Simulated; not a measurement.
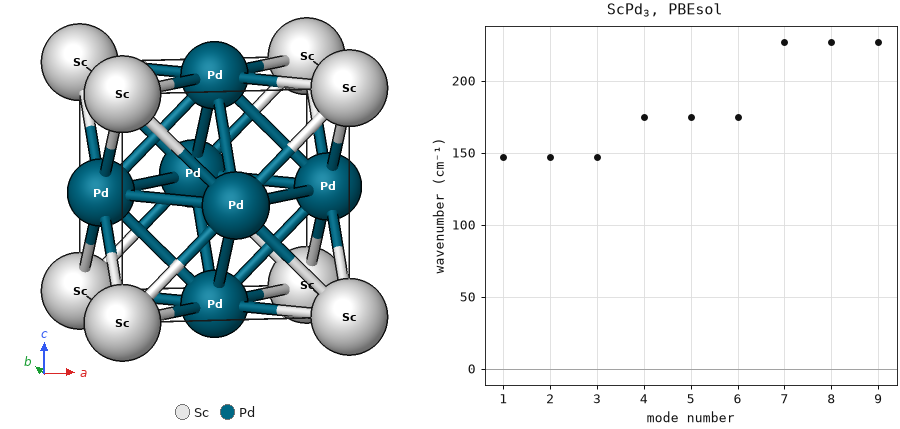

The picture above shows the zone-centre optical phonon frequencies (the three acoustic modes are left out) for ScPd₃, space group Pm-3m (No. 221). The conventional cell is drawn beside the plot.

Structure:
```
CELL_PARAMETERS angstrom
3.91660 0.00000 0.00000
0.00000 3.91660 0.00000
0.00000 0.00000 3.91660
ATOMIC_POSITIONS crystal
Sc 0.00000 0.00000 0.00000
Pd 0.00000 0.50000 0.50000
Pd 0.50000 0.00000 0.50000
Pd 0.50000 0.50000 0.00000
```

Calculation: harmonic phonon frequencies at the zone centre with atoms at rest in the given cell, without the long-range term of polar modes, the three translations left out, imaginary frequencies are negative; plane waves with PAW datasets, Γ-centred k mesh. Level: PBEsol, no spin polarisation.

- wave cutoff: 420 eV
- k mesh: 10×10×10
- occupations: Fermi–Dirac
- smearing width: 0.15 eV
- volume relative to the relaxed cell: 0.98
- phonon method: linear response

> What do the frequencies say about stability?

No frequency is imaginary, so the structure is stable to these displacements (zone-boundary modes weren't tested here).

> What is the highest frequency?

The highest mode lies at 226.7 cm⁻¹.

> List the optical modes with their degeneracies.

147.0 (×3), 174.5 (×3), 226.7 (×3) cm⁻¹.

Limits of the calculation: metal sensitive to the k mesh.

The PBEsol phonon run behind this took 4.2 min on one thread of Arm Neoverse V1, with a peak memory of 1.6 GiB. The command was `dft run input.yaml --threads 1 --pin off --max-ram 3072MiB --backend cpu --events-out ev --progress --plain --runs-dir out`. The host was shared with other jobs. The program was a development build.
